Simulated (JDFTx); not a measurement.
# CaS (Oldhamite) (Fm-3m) in JDFTx: reference runs, part 2 of 2

JDFTx 1.7.0 (patched build). Earlier steps stand in the parts before.

**6. Equation of state, PBE, 22.52 Å³/atom (volume scaled by 0.98)**

CaS.in reads:

```
lattice \
    0.0000000000     5.3364332969     5.3364332969 \
    5.3364332969     0.0000000000     5.3364332969 \
    5.3364332969     5.3364332969     0.0000000000
coords-type Lattice
ion Ca     0.0000000000     0.0000000000     0.0000000000 1
ion S      0.5000000000     0.5000000000     0.5000000000 1

ion-species pseudo/Ca.upf
ion-species pseudo/S.upf
elec-cutoff 34 272
elec-ex-corr gga-PBE
kpoint-folding 8 8 8
elec-smearing Fermi 0.0018374661
elec-n-bands 14
electronic-SCF nIterations 100 energyDiffThreshold 1e-09
electronic-minimize nIterations 30 energyDiffThreshold 1e-7
forces-output-coords Cartesian

dump-name run.$VAR
dump End Ecomponents EigStats BandEigs Kpoints Forces Stress
```

Potentials or basis: PseudoDojo-SR-PBE-0.5-standard.

Command:

```bash
$ jdftx -c 1 -i CaS.in -o CaS.out
```

Standard output:

```text
*************** JDFTx 1.7.0 (patched build) ***************

[... 9 lines left out ...]
---------- Initializing the Grid ----------
R =
[            0      5.33643      5.33643  ]
[      5.33643            0      5.33643  ]
[      5.33643      5.33643            0  ]
unit cell volume = 303.937
G =
[  -0.588706   0.588706   0.588706  ]
[   0.588706  -0.588706   0.588706  ]
[   0.588706   0.588706  -0.588706  ]
Minimum fftbox size, Smin = [  60  60  60  ]
Chosen fftbox size, S = [  60  60  60  ]

---------- Initializing tighter grid for wavefunction operations ----------
R =
[            0      5.33643      5.33643  ]
[      5.33643            0      5.33643  ]
[      5.33643      5.33643            0  ]
unit cell volume = 303.937
G =
[  -0.588706   0.588706   0.588706  ]
[   0.588706  -0.588706   0.588706  ]
[   0.588706   0.588706  -0.588706  ]
Minimum fftbox size, Smin = [  40  40  40  ]
Chosen fftbox size, S = [  40  40  40  ]

---------- Exchange Correlation functional ----------
Initalized PBE GGA exchange.
Initalized PBE GGA correlation.

---------- Setting up pseudopotentials ----------
Width of ionic core gaussian charges (only for fluid interactions / plotting) set to 0

Reading pseudopotential file 'pseudo/Ca.upf':
  'Ca' pseudopotential, 'PBE' functional
  Generated using ONCVPSP code by D. R. Hamann
  10 valence electrons, 3 orbitals, 6 projectors, 1001 radial grid points, with lMax = 2
    3S    l: 0   occupation:  2.0   eigenvalue: -1.730591
    3P    l: 1   occupation:  6.0   eigenvalue: -1.029278
    4S    l: 0   occupation:  2.0   eigenvalue: -0.138412
  Core radius for overlap checks: 1.78 bohrs.

Reading pseudopotential file 'pseudo/S.upf':
  'S' pseudopotential, 'PBE' functional
  Generated using ONCVPSP code by D. R. Hamann
  6 valence electrons, 2 orbitals, 6 projectors, 1001 radial grid points, with lMax = 2
    3S    l: 0   occupation:  2.0   eigenvalue: -0.634163
    3P    l: 1   occupation:  4.0   eigenvalue: -0.257567
  Core radius for overlap checks: 1.43 bohrs.

Initialized 2 species with 2 total atoms.

Folded 1 k-points by 8x8x8 to 512 k-points.

---------- Setting up k-points, bands, fillings ----------
[... 33 lines left out ...]
SCF: Cycle:  0   F: -47.266194141929923   dF: -5.498e-02   |Residual|: 1.248e-01   |deigs|: 1.787e-01
	FillingsUpdate:  mu: +0.283781820  nElectrons: 16.000000
SCF: Cycle:  1   F: -47.304712909890767   dF: -3.852e-02   |Residual|: 4.232e-02   |deigs|: 4.020e-02
	FillingsUpdate:  mu: +0.273931645  nElectrons: 16.000000
SCF: Cycle:  2   F: -47.311857160519821   dF: -7.144e-03   |Residual|: 1.539e-02   |deigs|: 1.604e-02
	FillingsUpdate:  mu: +0.274162647  nElectrons: 16.000000
SCF: Cycle:  3   F: -47.312489315710401   dF: -6.322e-04   |Residual|: 5.414e-03   |deigs|: 5.989e-03
	FillingsUpdate:  mu: +0.273859391  nElectrons: 16.000000
SCF: Cycle:  4   F: -47.312626749018456   dF: -1.374e-04   |Residual|: 2.954e-03   |deigs|: 3.936e-03
	FillingsUpdate:  mu: +0.274030502  nElectrons: 16.000000
SCF: Cycle:  5   F: -47.312667263155575   dF: -4.051e-05   |Residual|: 5.145e-04   |deigs|: 2.336e-03
	FillingsUpdate:  mu: +0.274060476  nElectrons: 16.000000
SCF: Cycle:  6   F: -47.312672457946256   dF: -5.195e-06   |Residual|: 8.243e-04   |deigs|: 1.438e-03
	FillingsUpdate:  mu: +0.274102110  nElectrons: 16.000000
SCF: Cycle:  7   F: -47.312675047560717   dF: -2.590e-06   |Residual|: 3.768e-04   |deigs|: 1.540e-03
	FillingsUpdate:  mu: +0.274093189  nElectrons: 16.000000
SCF: Cycle:  8   F: -47.312675705073062   dF: -6.575e-07   |Residual|: 2.380e-04   |deigs|: 7.909e-04
	FillingsUpdate:  mu: +0.274070239  nElectrons: 16.000000
SCF: Cycle:  9   F: -47.312675992828723   dF: -2.878e-07   |Residual|: 1.690e-04   |deigs|: 1.034e-03
	FillingsUpdate:  mu: +0.274072495  nElectrons: 16.000000
SCF: Cycle: 10   F: -47.312676106765430   dF: -1.139e-07   |Residual|: 8.034e-05   |deigs|: 9.839e-04
	FillingsUpdate:  mu: +0.274070627  nElectrons: 16.000000
SCF: Cycle: 11   F: -47.312676141122076   dF: -3.436e-08   |Residual|: 4.334e-05   |deigs|: 8.715e-04
	FillingsUpdate:  mu: +0.274070426  nElectrons: 16.000000
SCF: Cycle: 12   F: -47.312676155907688   dF: -1.479e-08   |Residual|: 9.152e-06   |deigs|: 1.558e-03
	FillingsUpdate:  mu: +0.274069436  nElectrons: 16.000000
SCF: Cycle: 13   F: -47.312676160001878   dF: -4.094e-09   |Residual|: 8.945e-06   |deigs|: 8.795e-04
	FillingsUpdate:  mu: +0.274066097  nElectrons: 16.000000
SCF: Cycle: 14   F: -47.312676161958606   dF: -1.957e-09   |Residual|: 3.167e-06   |deigs|: 7.625e-04
	FillingsUpdate:  mu: +0.274065185  nElectrons: 16.000000
SCF: Cycle: 15   F: -47.312676162426207   dF: -4.676e-10   |Residual|: 7.110e-06   |deigs|: 1.210e-03
	FillingsUpdate:  mu: +0.274065261  nElectrons: 16.000000
SCF: Cycle: 16   F: -47.312676162715199   dF: -2.890e-10   |Residual|: 3.668e-06   |deigs|: 7.453e-04
SCF: Converged (|Delta E|<1.000000e-09 for 2 iters).

Setting wave functions to eigenvectors of Hamiltonian

# Stress tensor in Cartesian coordinates [Eh/a0^3]:
[ -6.74891e-05            0            0  ]
[            0 -6.74891e-05            0  ]
[            0            0 -6.74891e-05  ]

# Ionic positions in lattice coordinates:
ion Ca   0.000000000000000   0.000000000000000   0.000000000000000 1
ion S   0.500000000000000   0.500000000000000   0.500000000000000 1

# Forces in Cartesian coordinates:
force Ca  -0.000000000000000  -0.000000000000000  -0.000000000000000 1
force S   0.000000000000000   0.000000000000000  -0.000000000000000 1

# Energy components:
   Eewald =      -35.3377034010413524
       EH =        9.3182967580203062
     Eloc =      -35.3200063570956644
      Enl =        4.7955446094475791
      Exc =      -10.5623710779402220
 Exc_core =        2.5623204103256274
       KE =       17.2312428955686237
-------------------------------------
     Etot =      -47.3126761627150927
       TS =        0.0000000000001075
-------------------------------------
        F =      -47.3126761627151993

IonicMinimize: Iter:   0  F: -47.312676162715199  |grad|_K:  5.514e-41
IonicMinimize: Converged (|grad|_K<1.000000e-04).

#--- Lowdin population analysis ---
# oxidation-state Ca +1.558
# oxidation-state S -1.287

Dumping 'run.eigStats' ...
	eMin: -1.206960 at state 0 ( [ +0.000000 +0.000000 +0.000000 ] spin 0 )
	HOMO: +0.231601 at state 0 ( [ +0.000000 +0.000000 +0.000000 ] spin 0 )
	mu  : +0.274065
	LUMO: +0.316389 at state 20 ( [ +0.000000 +0.500000 +0.500000 ] spin 0 )
	eMax: +0.581469 at state 28 ( [ +0.250000 +0.500000 -0.250000 ] spin 0 )
	HOMO-LUMO gap: +0.084788
	Optical gap  : +0.115034 at state 20 ( [ +0.000000 +0.500000 +0.500000 ] spin 0 )
Done!
[note: the Lowdin charges miss the electrons that lie outside the files' atomic orbitals]
[note: mu as printed may lie anywhere between the filled and the empty levels]
```

Results:

```
Free energy            : -1287.4435 eV
Pressure               : 2.0 GPa
Band gap on the k mesh : 2.31 eV, indirect (least direct gap 3.13 eV)
```

**7. Equation of state, PBE, 22.98 Å³/atom**

CaS.in: that of step 6 with these lines changed.

```diff
@@ -1,5 +1,5 @@
 lattice \
-    0.0000000000     5.3364332969     5.3364332969 \
-    5.3364332969     0.0000000000     5.3364332969 \
-    5.3364332969     5.3364332969     0.0000000000
+    0.0000000000     5.3724913723     5.3724913723 \
+    5.3724913723     0.0000000000     5.3724913723 \
+    5.3724913723     5.3724913723     0.0000000000
 coords-type Lattice
```

Command:

```bash
$ jdftx -c 1 -i CaS.in -o CaS.out
```

The run converged. Its results:

```
Free energy            : -1287.4513 eV
Pressure               : 0.7 GPa
Band gap on the k mesh : 2.35 eV, indirect (least direct gap 3.16 eV)
```

**8. Equation of state, PBE, 23.44 Å³/atom (volume scaled by 1.02)**

CaS.in: that of step 7 with these lines changed.

```diff
@@ -1,5 +1,5 @@
 lattice \
-    0.0000000000     5.3724913723     5.3724913723 \
-    5.3724913723     0.0000000000     5.3724913723 \
-    5.3724913723     5.3724913723     0.0000000000
+    0.0000000000     5.4080718223     5.4080718223 \
+    5.4080718223     0.0000000000     5.4080718223 \
+    5.4080718223     5.4080718223     0.0000000000
 coords-type Lattice
```

Command:

```bash
$ jdftx -c 1 -i CaS.in -o CaS.out
```

The run converged. Its results:

```yaml
Free_energy: -1287.4522 eV
Pressure: -0.4 GPa
Band_gap_on_the_k_mesh: 2.40 eV, indirect (least direct gap 3.19 eV)
```

**9. Equation of state, PBE, 23.90 Å³/atom (volume scaled by 1.04)**

CaS.in: that of step 8 with these lines changed.

```diff
@@ -1,5 +1,5 @@
 lattice \
-    0.0000000000     5.4080718223     5.4080718223 \
-    5.4080718223     0.0000000000     5.4080718223 \
-    5.4080718223     5.4080718223     0.0000000000
+    0.0000000000     5.4431901559     5.4431901559 \
+    5.4431901559     0.0000000000     5.4431901559 \
+    5.4431901559     5.4431901559     0.0000000000
 coords-type Lattice
```

Potentials or basis: PseudoDojo-SR-PBE-0.5-standard.

Command:

```bash
$ jdftx -c 1 -i CaS.in -o CaS.out
```

The run converged. Its results:

```
Free energy            : -1287.4469 eV
Pressure               : -1.5 GPa
Band gap on the k mesh : 2.44 eV, indirect (least direct gap 3.22 eV)
```

**10. Equation of state, PBE, 24.36 Å³/atom (volume scaled by 1.06)**

CaS.in: that of step 9 with these lines changed.

```diff
@@ -1,5 +1,5 @@
 lattice \
-    0.0000000000     5.4431901559     5.4431901559 \
-    5.4431901559     0.0000000000     5.4431901559 \
-    5.4431901559     5.4431901559     0.0000000000
+    0.0000000000     5.4778610915     5.4778610915 \
+    5.4778610915     0.0000000000     5.4778610915 \
+    5.4778610915     5.4778610915     0.0000000000
 coords-type Lattice
```

Command:

```bash
$ jdftx -c 1 -i CaS.in -o CaS.out
```

The run converged. Its results:

```yaml
Free_energy: -1287.4360 eV
Pressure: -2.4 GPa
Band_gap_on_the_k_mesh: 2.47 eV, indirect (least direct gap 3.24 eV)
```

**11. Equation of state, PBE**

This step only gathers the single runs of the series.

Results:

```yaml
Equilibrium_volume: 23.27 Å³/atom
Bulk_modulus: 57 GPa
Pressure_derivative_of_the_bulk_modulus: 4.1
```

Energy against volume, from the lowest point:
```csv
volume (Å³/atom),energy (meV/atom)
21.600,24.02
22.060,12.08
22.519,4.36
22.979,0.46
23.439,0.00
23.898,2.66
24.358,8.13
```

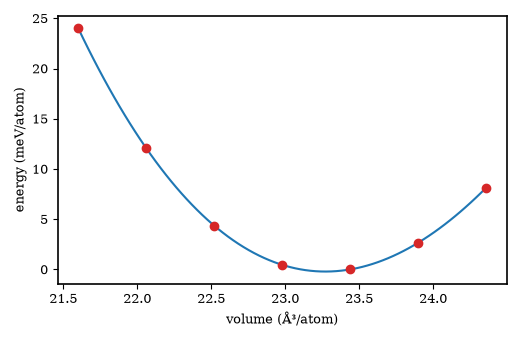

The points and the Birch-Murnaghan fit.

**12. Overview**

| task | cell | further solve for the empty bands | gap on the mesh (eV) | pressure (GPa) |
| --- | --- | --- | --- | --- |
| single point | as given | yes | 2.35 | 0.7 |
| single point | atoms moved at random, drawn with an rms of 0.05 Å | yes | 2.37 | 0.8 |
| equation of state | as given | - | - | - |

Alike in all rows: level PBE; potentials or basis PseudoDojo-SR-PBE-0.5-standard; no spin polarisation; k mesh 8 × 8 × 8; cutoff (eV) 925; smearing fermi-dirac 0.05 eV.

Caveats: the empty levels aren't tightly converged (some runs).

Absolute energies hang on the potentials; compare differences alone.
